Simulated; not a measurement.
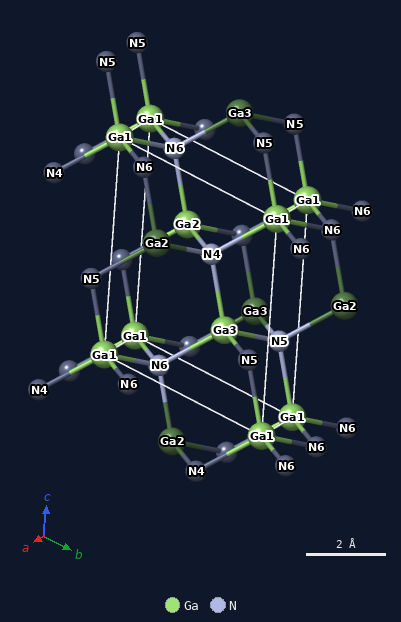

The structure as given in the input (ball-and-stick view of the cell of the calculation, seen slightly off an axis; neighbours outside the cell are drawn fainter; atoms are numbered from 1 in the order of the input). Near neighbours in the crystal (not all of them lie inside the picture): Ga has 4 N at 1.97 Å; N has 4 Ga at 1.97 Å.

**From GaN to AlGa$_{2}$N$_{3}$**

System: GaN (F-43m, 6 atoms in the cell).
Method of run 1: DFT PBE, scalar-relativistic, plane waves, PAW, no spin polarisation.
System of run 2: AlGa$_{2}$N$_{3}$ (Imm2, 6 atoms in the cell).

On run 1: The structure derives from a Materials Project entry. On run 2: The structure derives from a Materials Project entry. It belongs to a series of runs on one base structure; here: 1 of 3 Ga sites taken by Al, cell and atoms relaxed. Text and figures count atoms from 1; the logs count them from 0 in places.

**The input, run 1**
```yaml
crystal:
  lattice:
    - [0.0, 2.2742384873, -2.2742384873]
    - [4.5484769745, 0.0, 0.0]
    - [-2.2742384873, -4.5484769745, -2.2742384873]
  atoms:
    - { symbol: Ga, position: [0.0, 0.0, 0.0] }
    - { symbol: Ga, position: [0.3333333333, 0.3333333333, 0.6666666667] }
    - { symbol: Ga, position: [0.6666666667, 0.6666666667, 0.3333333333] }
    - { symbol: "N", position: [0.8333333333, 0.5833333333, 0.6666666667] }
    - { symbol: "N", position: [0.1666666667, 0.9166666667, 0.3333333333] }
    - { symbol: "N", position: [0.5, 0.25, 0.0] }
basis:
  ecutwfc: 420
kpoints:
  mp_grid: { grid: [10, 10, 10] }
hamiltonian:
  xc: pbe
scf:
  occupations: { method: gaussian, width: 0.02 }
output:
  forces: true
  stress: true
  eigenvalues: true
relax:
  adjacent_minimum: "off"
  f_tol: 0.015
  max_steps: 60
  cell: { stress_tol: 0.15 }
```

Launched with:
```bash
dft run input.yaml --threads 1 --pin off --max-ram 2560MiB --backend cpu --events-out ev --progress --plain --runs-dir out
```

Hardware: 1 thread of Intel Xeon (Granite Rapids), 128 GiB of memory available, shared host.

**Output, shortened to warnings, some set-up lines, iterations and results (run 1)**
```
Basis set: ecut = 420 eV, 1371 PW (Γ), exchange–correlation on 48×64×80 points (8 copies of the dense FFT grid, shifted against one another)
Symmetry: 12 space group operations
k-points: 171 of 1000 (time reversal used)
Initial density: superposition of atomic densities (neutral atoms: chi_scale 0, normalization atom), corrected by the library's trained network
[...]
SCF iter   1: F=—  HF=-12503.723290 eV  |F-HF|=—  |Δ(HF+E_count)|=         —  Δρ=6.75e-4  dr2=1.59e-4  ethr=1.77e-3  ⟨swp⟩=6.2  Hψ=20763  notcnv=0
SCF iter   2: F=—  HF=-12503.723954 eV  |F-HF|=—  |Δ(HF+E_count)|=   6.63e-4  Δρ=3.85e-4  dr2=4.32e-5  ethr=2.94e-7  ⟨swp⟩=2.9  Hψ=12472  notcnv=0  defer=69
SCF iter   3: F=—  HF=-12503.724073 eV  |F-HF|=—  |Δ(HF+E_count)|=   1.19e-4  Δρ=1.88e-4  dr2=1.20e-5  ethr=7.99e-8  ⟨swp⟩=2.0  Hψ=8933  notcnv=0  defer=69
SCF iter   4: F=—  HF=-12503.724121 eV  |F-HF|=—  |Δ(HF+E_count)|=   4.84e-5  Δρ=4.57e-5  dr2=1.42e-6  ethr=2.22e-8  ⟨swp⟩=2.0  Hψ=9985  notcnv=0  defer=69
SCF iter   5: F=—  HF=-12503.724123 eV  |F-HF|=—  |Δ(HF+E_count)|=   1.67e-6  Δρ=1.75e-5  dr2=1.27e-7  ethr=2.63e-9  ⟨swp⟩=2.0  Hψ=9862  notcnv=0  defer=69
SCF iter   6: F=-12503.724123 eV  HF=-12503.724123 eV  |F-HF|=6.28e-9  |Δ(HF+E_count)|=   1.79e-7  Δρ=4.96e-6  dr2=1.63e-8  ethr=1.85e-10  ⟨swp⟩=6.9  Hψ=21788  notcnv=0
SCF 1 converged in 6 iterations: F = -12503.724123 eV  dr2 = 1.63e-8
relax step   1: F+E_penalty+E_count = -12503.72412297 eV  Δ(F+E_penalty+E_count) = +0.000e0 eV  max|allowed force component| = 4.644e-5 eV/Å  Δτ_max = 0.0000 Å  P = +0.008 …
SCF iter   1: F=—  HF=-12503.724122 eV  |F-HF|=—  |Δ(HF+E_count)|=         —  Δρ=5.12e-6  dr2=1.73e-8  ethr=1.77e-8  ⟨swp⟩=3.0  Hψ=36974  notcnv=0
SCF iter   2: F=—  HF=-12503.724123 eV  |F-HF|=—  |Δ(HF+E_count)|=   5.70e-7  Δρ=2.77e-6  dr2=5.21e-9  ethr=3.20e-11  ⟨swp⟩=2.2  Hψ=7924  notcnv=0
SCF iter   3: F=—  HF=-12503.724123 eV  |F-HF|=—  |Δ(HF+E_count)|=   4.82e-9  Δρ=1.32e-6  dr2=1.55e-9  ethr=9.64e-12  ⟨swp⟩=3.0  Hψ=10716  notcnv=0
SCF iter   4: F=-12503.724123 eV  HF=-12503.724123 eV  |F-HF|=3.82e-11  |Δ(HF+E_count)|=   1.40e-9  Δρ=3.14e-7  dr2=8.61e-11  ethr=1.00e-12  ⟨swp⟩=4.1  Hψ=20246  notcnv=0
SCF 2 converged in 4 iterations: F = -12503.724123 eV  dr2 = 8.61e-11
relax step   2: F+E_penalty+E_count = -12503.72412298 eV  Δ(F+E_penalty+E_count) = -5.391e-9 eV  max|allowed force component| = 4.679e-5 eV/Å  Δτ_max = 0.0000 Å  P = +0.008 …
basis re-selected at this cell: Δ(F+E_penalty+E_count) = -5.391e-9 eV, ΔP = -0.000 GPa vs the last step (what re-selecting the basis moved, of the pressure what is left beyond the Pulay correction that the steps carried, after the strain that the cell walked since its last selection, with what the …
SCF converged after 4 iterations
Free energy (F): -12503.724123 eV
Harris-Foulkes:  -12503.724123 eV  (|F-HF|=3.82e-11)
Internal energy: -12503.724123 eV  (E = F + TS)
E sigma→0 (E₀):  -12503.724123 eV
Fermi energy:    10.008717 eV
--- Per-component energies (eV) ---
  E_band       = -36.793735
  E_kinetic    = 737.999498
  E_local      = -5914.330549  (includes V_loc(G=0)·N_el)
  E_nonlocal   = 1422.696956
  E_hartree    = 2714.964813
  E_xc         = -385.219528
  E_vxc        = -400.836930  (∫ρ·V_xc dr)
  E_paw        = -6360.956116  (= ΣΔE_a)
  E_vpaw       = -1312.252802  (= ΣTr[D̂ρ^β])
  E_aug_tail   = 0.000093  (compensation charges beyond the density's cutoff)
  E_ewald      = -4718.879291
  E_smearing   = -0.000000  (= −TS)
  E_closure    = -0.000000  (closes the sum)
  Σ components = -12503.724123   (vs F -12503.724123, Δ=0.00e0)
--- Forces (eV/Å), atoms counted from 1 ---
  atom   1  Ga     0.00004682    -0.00000000    -0.00000000
  atom   2  Ga     0.00004682    -0.00000000    -0.00000000
  atom   3  Ga     0.00004682    -0.00000000    -0.00000000
  atom   4  N     -0.00004677     0.00000000     0.00000000
  atom   5  N     -0.00004677     0.00000000     0.00000000
  atom   6  N     -0.00004677     0.00000000     0.00000000
  max |Σ_I F_I| component: 1.43e-7 eV/Å
--- Stress (GPa, compression-positive) ---
        0.006570       0.000000       0.000000
        0.000000       0.008133      -0.000425
        0.000000      -0.000425       0.008133
  P = ⅓ Tr σ = 0.0076 GPa (0.076 kbar)
--- Relaxed structure (1 steps of the walk, 1 accepted, 1 SCFs on fresh bases) ---
  F+E_penalty+E_count = -12503.72412298 eV   max|allowed force component| = 4.679e-5 eV/Å   (the final SCF, on the basis selected at the relaxed cell)
  cell:  # Å, volume = 70.5764 Å³
    - [6.107404042254317e-23, 2.2742384873166666, -2.274238487283333]
    - [4.5484769745, -1.6666764946016147e-11, -1.666676494613829e-11]
    - [-2.274238487275, -4.548476974524999, -2.274238487275]
  atoms:
    - { symbol: Ga, position: [0.0, 0.0, -0.0] }
[...]
```

For run 2 the input was changed thus:
```diff
-    - [0.0, 2.2742384873, -2.2742384873]
-    - [4.5484769745, 0.0, 0.0]
-    - [-2.2742384873, -4.5484769745, -2.2742384873]
+    - [0.0, 2.2500327498, -2.2500327498]
+    - [4.5000654997, 0.0, 0.0]
+    - [-2.2500327498, -4.5000654997, -2.2500327498]
-    - { symbol: Ga, position: [0.0, 0.0, 0.0] }
+    - { symbol: Al, position: [0.0, 0.0, 0.0] }
```

What does this change do to the results?

The total energies belong to different systems, so their difference says nothing on which is more stable or more accurate. The gap on the mesh goes from 1.54 to 2.27 eV. The volume per atom goes from 11.76 to 11.39 Å³. The SCF takes 27 iterations over all geometry steps against 10. On the same kind of shared host run 2 took about 2 times as long.

**Output, shortened to warnings, some set-up lines, iterations and results (run 2)**
```
Basis set: ecut = 420 eV, 1345 PW (Γ), exchange–correlation on 48×64×80 points (8 copies of the dense FFT grid, shifted against one another)
Symmetry: 4 space group operations
k-points: 171 of 1000 (time reversal used)
Initial density: superposition of atomic densities (neutral atoms: chi_scale 0, normalization atom), corrected by the library's trained network
[...]
SCF iter   1: F=—  HF=-9259.932284 eV  |F-HF|=—  |Δ(HF+E_count)|=         —  Δρ=9.84e-4  dr2=5.27e-4  ethr=1.77e-3  ⟨swp⟩=6.3  Hψ=20890  notcnv=0
SCF iter   2: F=—  HF=-9259.932865 eV  |F-HF|=—  |Δ(HF+E_count)|=   5.81e-4  Δρ=5.54e-4  dr2=1.33e-4  ethr=1.20e-6  ⟨swp⟩=2.0  Hψ=10006  notcnv=0  defer=62
SCF iter   3: F=—  HF=-9259.932979 eV  |F-HF|=—  |Δ(HF+E_count)|=   1.15e-4  Δρ=1.83e-4  dr2=2.66e-5  ethr=3.02e-7  ⟨swp⟩=2.0  Hψ=7820  notcnv=0  defer=62
SCF iter   4: F=—  HF=-9259.932980 eV  |F-HF|=—  |Δ(HF+E_count)|=   1.16e-6  Δρ=6.65e-5  dr2=2.80e-6  ethr=6.05e-8  ⟨swp⟩=2.0  Hψ=8253  notcnv=0  defer=62
SCF iter   5: F=—  HF=-9259.932981 eV  |F-HF|=—  |Δ(HF+E_count)|=   6.75e-7  Δρ=3.14e-5  dr2=5.06e-7  ethr=6.36e-9  ⟨swp⟩=3.0  Hψ=8347  notcnv=0  defer=62
[... 27 lines ...]
SCF iter   3: F=—  HF=-9260.020142 eV  |F-HF|=—  |Δ(HF+E_count)|=   6.97e-6  Δρ=1.76e-5  dr2=5.00e-8  ethr=3.00e-10  ⟨swp⟩=2.0  Hψ=7926  notcnv=0
SCF iter   4: F=—  HF=-9260.020144 eV  |F-HF|=—  |Δ(HF+E_count)|=   1.66e-6  Δρ=3.52e-6  dr2=1.32e-9  ethr=1.14e-10  ⟨swp⟩=2.7  Hψ=8858  notcnv=0
SCF iter   5: F=-9260.020144 eV  HF=-9260.020144 eV  |F-HF|=7.49e-10  |Δ(HF+E_count)|=   7.47e-8  Δρ=8.67e-7  dr2=3.62e-10  ethr=1.23e-12  ⟨swp⟩=4.1  Hψ=16049  notcnv=0
SCF 5 converged in 5 iterations: F = -9260.020144 eV  dr2 = 3.62e-10
relax step   5: F+E_penalty+E_count = -9260.02014403 eV  Δ(F+E_penalty+E_count) = +7.201e-5 eV  max|allowed force component| = 6.512e-3 eV/Å  Δτ_max = 0.0000 Å  P = -0.070 …
basis re-selected at this cell: Δ(F+E_penalty+E_count) = +7.201e-5 eV, ΔP = -0.000 GPa vs the last step (what re-selecting the basis moved, of the pressure what is left beyond the Pulay correction that the steps carried, after the strain that the cell walked since its last selection, with what the …
SCF converged after 5 iterations
Free energy (F): -9260.020144 eV
Harris-Foulkes:  -9260.020144 eV  (|F-HF|=7.49e-10)
Internal energy: -9260.020144 eV  (E = F + TS)
E sigma→0 (E₀):  -9260.020144 eV
Fermi energy:    9.614736 eV
--- Per-component energies (eV) ---
  E_band       = -20.881195
  E_kinetic    = 650.413196
  E_local      = -4566.355821  (includes V_loc(G=0)·N_el)
  E_nonlocal   = 1003.829701
  E_hartree    = 2082.056938
  E_xc         = -358.321084
  E_vxc        = -374.770946  (∫ρ·V_xc dr)
  E_paw        = -4835.755968  (= ΣΔE_a)
  E_vpaw       = -898.111238  (= ΣTr[D̂ρ^β])
  E_aug_tail   = 0.000322  (compensation charges beyond the density's cutoff)
  E_ewald      = -3235.887428
  E_smearing   = -0.000000  (= −TS)
  E_closure    = -0.000000  (closes the sum)
  Σ components = -9260.020144   (vs F -9260.020144, Δ=0.00e0)
--- Forces (eV/Å), atoms counted from 1 ---
  atom   1  Al     0.00459474     0.00000000     0.00000000
  atom   2  Ga     0.00310643     0.00194472     0.00194472
  atom   3  Ga     0.00310643    -0.00194472    -0.00194472
  atom   4  N     -0.00214690    -0.00065145    -0.00065145
  atom   5  N     -0.00214690     0.00065145     0.00065145
  atom   6  N     -0.00651105    -0.00000000    -0.00000000
  max |Σ_I F_I| component: 2.77e-6 eV/Å
--- Stress (GPa, compression-positive) ---
       -0.087337      -0.000000      -0.000000
       -0.000000      -0.061632       0.049680
       -0.000000       0.049680      -0.061632
  P = ⅓ Tr σ = -0.0702 GPa (-0.702 kbar)
--- Relaxed structure (4 steps of the walk, 4 accepted, 1 SCFs on fresh bases) ---
  F+E_penalty+E_count = -9260.02014403 eV   max|allowed force component| = 6.512e-3 eV/Å   (the final SCF, on the basis selected at the relaxed cell)
  cell:  # Å, volume = 68.3291 Å³
    - [7.729149678338795e-20, 2.2508438810174103, -2.250843881050755]
    - [4.496775849481247, 1.665453785242255e-11, 1.6654537697839696e-11]
    - [-2.2483879247156207, -4.500851790053789, -2.250007908969701]
  atoms:
[...]
```

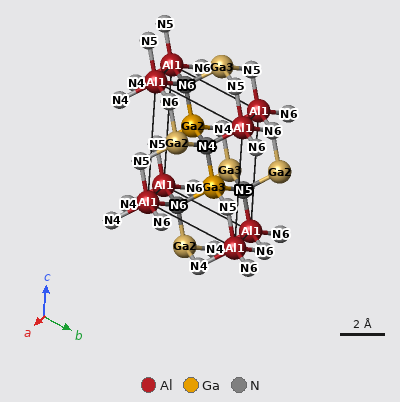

The input structure of run 2 (ball-and-stick view of the cell of the calculation, seen slightly off an axis; neighbours outside the cell are drawn fainter; atoms are numbered from 1 in the order of the input).

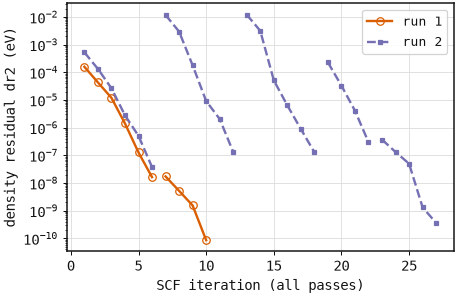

Convergence of the two runs: density residual dr2 against the SCF iteration. A break in a curve parts two SCF passes. Run 1 takes 10 iterations in all, and run 2 takes 27.

**The two runs side by side**

```csv
quantity,run 1,run 2
outcome,converged,converged
free energy per atom (eV),−2083.9540,−1543.3367
gap on the mesh (eV),1.54,2.27
pressure (GPa),0.01,−0.07
volume per atom (Å³),11.76,11.39
largest force (eV/Å),0.000,0.007
SCF iterations,10,27
irreducible k-points,171,171
wall time (shared host),33 s,67 s
```
